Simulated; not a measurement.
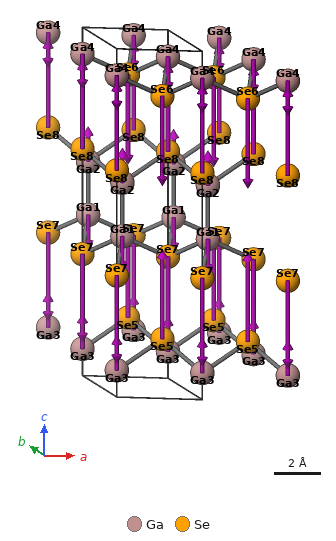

This is a relaxation of solid GaSe (built on the measured structure type). The starting structure is drawn; purple arrows show the displacements (the part carried along by the change of the cell is left out), magnified 200 times.

A ball-and-stick model of the cell of the calculation, repeated 2 × 2 × 1 with one cell outlined, seen slightly off an axis.

Level of theory: DFT, PBE-D4, plane waves, PAW.

Input
```yaml
crystal:
  lattice:
    - [3.7723094516, 0.0, 0.0]
    - [-1.8861547258, 3.266915816, 0.0]
    - [0.0, 0.0, 15.8632565855]
  atoms:
    - { symbol: Ga, position: [0.3333333333, 0.6666666667, 0.4229989033] }
    - { symbol: Ga, position: [0.3333333333, 0.6666666667, 0.5770010967] }
    - { symbol: Ga, position: [0.0, 0.0, 0.0769933397] }
    - { symbol: Ga, position: [0.0, 0.0, 0.9230066603] }
    - { symbol: Se, position: [0.6666666667, 0.3333333333, 0.1511637823] }
    - { symbol: Se, position: [0.6666666667, 0.3333333333, 0.8488362177] }
    - { symbol: Se, position: [0.0, 0.0, 0.3489100677] }
    - { symbol: Se, position: [0.0, 0.0, 0.6510899323] }
kpoints:
  mp_grid: { grid: [12, 12, 2] }
hamiltonian:
  xc: pbe
  dispersion: d4
scf:
  occupations: { method: fermi_dirac, width: 0.02 }
relax:
  f_tol: 0.005
  cell: {}
```

Run as
```bash
dft run input.yaml --threads 8 --pin off --max-ram 12902MiB --backend cpu --events-out ev --progress --plain --runs-dir out
```

Atoms of which element are displaced furthest, and by how much?

Selenium: up to 0.021 Å, against 0.008 Å for gallium.

What happened in the run?

The largest moves relative to the cell, 0.021 Å, are those of Se5, Se6, Se7 and Se8. Se5 goes along +c. Largest moves by element: Se 0.021 Å, Ga 0.008 Å. The volume changes by −1.5 %, with a = b 3.772 → 3.762 Å (−0.3 %), c 15.863 → 15.713 Å (−0.9 %). Near-neighbour distances that change, for instance: Ga1–Ga2 2.443 → 2.436 Å, Ga1–Se7 2.475 → 2.470 Å, Ga3–Se5 2.475 → 2.471 Å. The space group stays P-6m2 (No. 187). The energy falls by 0.5 meV per atom in 4 accepted moves (5 points after the start). The largest force component goes from 0.0084 to 0.0043 eV/Å. Pressure: −0.47 GPa at the start and −0.01 GPa at the end. The SCF was repeated once at an unchanged geometry on a basis and grid sized afresh for the cell, which shifted the energy by 0.1 meV per atom at most.

The PBE-D4 relaxation behind this (8 atoms in its input) took 21 s on 8 threads of Intel Xeon Platinum 8488C (Sapphire Rapids), with a peak memory of 1.2 GiB. The host was shared, so the time is rough. The program was a development build.
